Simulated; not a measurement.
# ZnO: 6 runs along one coordinate

System: ZnO (P6₃mc, 4 atoms in the cell).
Method: Kohn-Sham DFT of a periodic cell, exchange-only PBE, built-in PAW, no spin polarisation.

The 6 runs differ only in the geometry, by an even scaling of the cell at fixed fractional positions. The structure derives from an entry of the Crystallography Open Database.

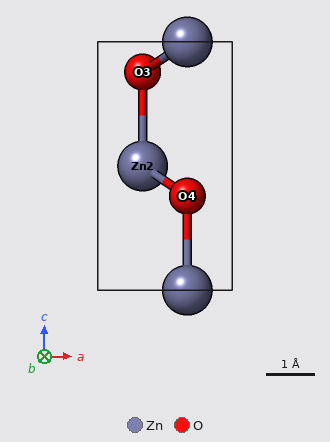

Figure 1. The structure of run 4 (ball-and-stick view of the cell of the calculation, along the b axis; atoms are numbered from 1 in the order of the input).

### Input of run 4
```yaml
crystal:
  lattice:
    - [3.2708272232, 0.0, 0.0]
    - [-1.6354136116, 2.8326194666, 0.0]
    - [0.0, 0.0, 5.2401848988]
  atoms:
    - { symbol: Zn, position: [0.6666666667, 0.3333333333, 0.0] }
    - { symbol: Zn, position: [0.3333333333, 0.6666666667, 0.5] }
    - { symbol: O, position: [0.3333333333, 0.6666666667, 0.87901] }
    - { symbol: O, position: [0.6666666667, 0.3333333333, 0.37901] }
hamiltonian:
  xc: { exchange: pbe, correlation: none }
  pseudopotentials: { kind: paw }
kpoints:
  mp_grid: { grid: [9, 9, 5] }
scf:
  occupations: { method: fermi_dirac, width: 0.05 }
output:
  forces: true
  stress: true
  eigenvalues: true
```

Command:
```bash
dft run input.yaml --threads 2 --pin off --max-ram 5120MiB --backend cpu --events-out ev --progress --plain --runs-dir out
```

Run 3 differs from it as follows:
```diff
-    - [3.2708272232, 0.0, 0.0]
-    - [-1.6354136116, 2.8326194666, 0.0]
-    - [0.0, 0.0, 5.2401848988]
+    - [3.249308, 0.0, 0.0]
+    - [-1.624654, 2.8139832727, 0.0]
+    - [0.0, 0.0, 5.205709]
```

### Results, with one run withheld

| run | volume per atom (Å³) | free energy per atom, from the lowest run given (meV) | pressure (GPa) | gap on the mesh (eV) |
| --- | --- | --- | --- | --- |
| 1 | 11.424 | 142.78 | 28.48 | 1.00 |
| 2 | 11.662 | 103.59 | 24.36 | 0.96 |
| 3 | 11.900 | ? | ? | ? |
| 4 | 12.138 | 42.17 | 17.23 | 0.89 |
| 5 | 12.376 | 18.92 | 14.15 | 0.86 |
| 6 | 12.614 | 0.00 | 11.35 | 0.82 |

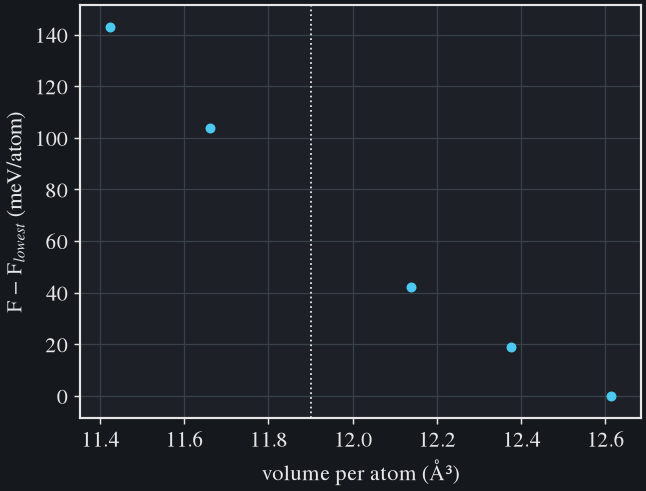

Figure 2. Free energy per atom of the runs given; the dotted line marks run 3.

Fit the runs given and predict run 3.

A cubic polynomial in V^(−2/3) (the Birch–Murnaghan form), fitted to the 5 runs given, misses them by at most 0.01 meV per atom. With x = V^(−2/3) − 0.19048 Å⁻², it reads F = 54.415 + 11077 x + 3.2431e+05 x² + 4.0216e+05 x³ (meV per atom). At run 3 it gives 70.24 meV per atom, and the run itself gives 70.22. The slope of the fit gives a pressure −dF/dV of 20.61 GPa there, and the run prints 20.62 GPa. The fit has no minimum inside this range. The gap on the mesh goes, without turning, from 1.00 eV in run 1 to 0.82 eV in run 6; run 3 has 0.93 eV. These are gaps of this functional on this mesh, which can miss the band edges; they aren't the measured gap.

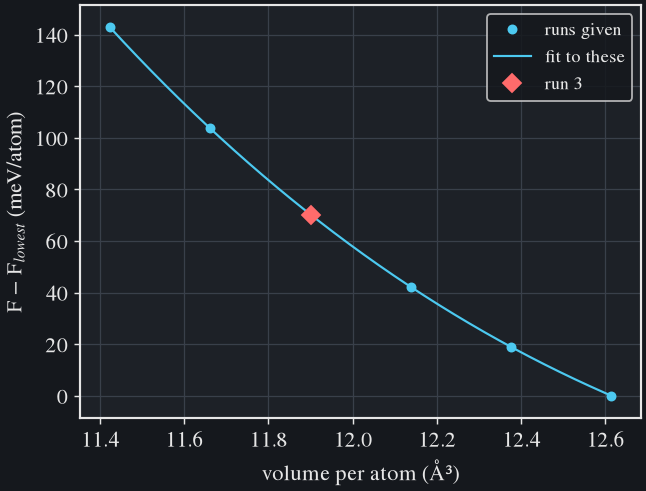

Figure 3. The fit and the withheld run.

### Output, shortened to warnings, some set-up lines, iterations and results (run 3)
```
Basis set: ecut = 420 eV, 941 PW (Γ), exchange–correlation on 48×48×72 points (8 copies of the dense FFT grid, shifted against one another)
Symmetry: 12 space group operations
k-points: 36 of 405 (time reversal used)
Initial density: superposition of atomic densities (neutral atoms: chi_scale 0, normalization atom), corrected by the library's trained network
[...]
SCF iter   1: F=—  HF=-7679.776135 eV  |F-HF|=—  |Δ(HF+E_count)|=         —  Δρ=1.38e-2  dr2=6.28e-2  ethr=1.77e-3  ⟨swp⟩=6.3  Hψ=3710  notcnv=0
SCF iter   2: F=—  HF=-7679.755478 eV  |F-HF|=—  |Δ(HF+E_count)|=   2.07e-2  Δρ=3.56e-3  dr2=3.79e-3  ethr=1.74e-4  ⟨swp⟩=2.0  Hψ=1799  notcnv=0
SCF iter   3: F=—  HF=-7679.753393 eV  |F-HF|=—  |Δ(HF+E_count)|=   2.09e-3  Δρ=9.13e-4  dr2=2.85e-4  ethr=1.05e-5  ⟨swp⟩=2.0  Hψ=1498  notcnv=0
SCF iter   4: F=—  HF=-7679.753703 eV  |F-HF|=—  |Δ(HF+E_count)|=   3.10e-4  Δρ=5.00e-4  dr2=1.21e-4  ethr=7.93e-7  ⟨swp⟩=2.3  Hψ=1381  notcnv=0
SCF iter   5: F=—  HF=-7679.753842 eV  |F-HF|=—  |Δ(HF+E_count)|=   1.39e-4  Δρ=9.05e-5  dr2=3.59e-6  ethr=3.35e-7  ⟨swp⟩=2.0  Hψ=1385  notcnv=0
SCF iter   6: F=—  HF=-7679.753865 eV  |F-HF|=—  |Δ(HF+E_count)|=   2.29e-5  Δρ=3.91e-5  dr2=3.77e-7  ethr=9.97e-9  ⟨swp⟩=2.0  Hψ=1355  notcnv=0
SCF iter   7: F=-7679.753866 eV  HF=-7679.753866 eV  |F-HF|=2.68e-8  |Δ(HF+E_count)|=   5.91e-7  Δρ=6.20e-6  dr2=1.71e-8  ethr=2.78e-10  ⟨swp⟩=5.3  Hψ=3601  notcnv=0
SCF 1 converged in 7 iterations: F = -7679.753866 eV  dr2 = 1.71e-8
SCF converged after 7 iterations
Free energy (F): -7679.753866 eV
Harris-Foulkes:  -7679.753866 eV  (|F-HF|=2.68e-8)
Internal energy: -7679.753865 eV  (E = F + TS)
E sigma→0 (E₀):  -7679.753865 eV
Entropy (-TS):   -0.000001 eV (-0.000 meV/atom)
Fermi energy:    9.254506 eV
--- Per-component energies (eV) ---
  E_band       = 121.259481
  E_kinetic    = 613.600716
  E_local      = -3993.803300  (includes V_loc(G=0)·N_el)
  E_nonlocal   = 1325.864406
  E_hartree    = 1645.313797
  E_xc         = -388.672622
  E_vxc        = -264.610265  (∫ρ·V_xc dr)
  E_paw        = -3919.509950  (= ΣΔE_a)
  E_vpaw       = -850.421927  (= ΣTr[D̂ρ^β])
  E_aug_tail   = 0.004306  (compensation charges beyond the density's cutoff)
  E_ewald      = -2962.594745
  E_core_change = 0.043528  (= ΣΔE_core)
  E_smearing   = -0.000001  (= −TS)
  E_closure    = -0.000000  (closes the sum)
  Σ components = -7679.753866   (vs F -7679.753866, Δ=0.00e0)
--- Forces (eV/Å), atoms counted from 1 ---
  atom   1  Zn     0.00000000     0.00000000    -0.07825804
  atom   2  Zn    -0.00000000    -0.00000000    -0.07825804
  atom   3  O     -0.00000000     0.00000000     0.07826429
  atom   4  O      0.00000000    -0.00000000     0.07826429
  max |Σ_I F_I| component: 1.25e-5 eV/Å
--- Stress (GPa, compression-positive) ---
       19.906255       0.000000       0.000000
        0.000000      19.906255       0.000000
        0.000000       0.000000      22.056241
  P = ⅓ Tr σ = 20.6229 GPa (206.229 kbar)
```

Notes: Points of doubt noted for this run: forces on files of another functional.

Cost: 6 timed runs behind this (inputs of 4 atoms) needed 2.1 to 2.2 s of wall time each (median 2.2 s), on 2 threads of Arm Neoverse V1. The hosts were shared, so the times are rough. The program was a development build.
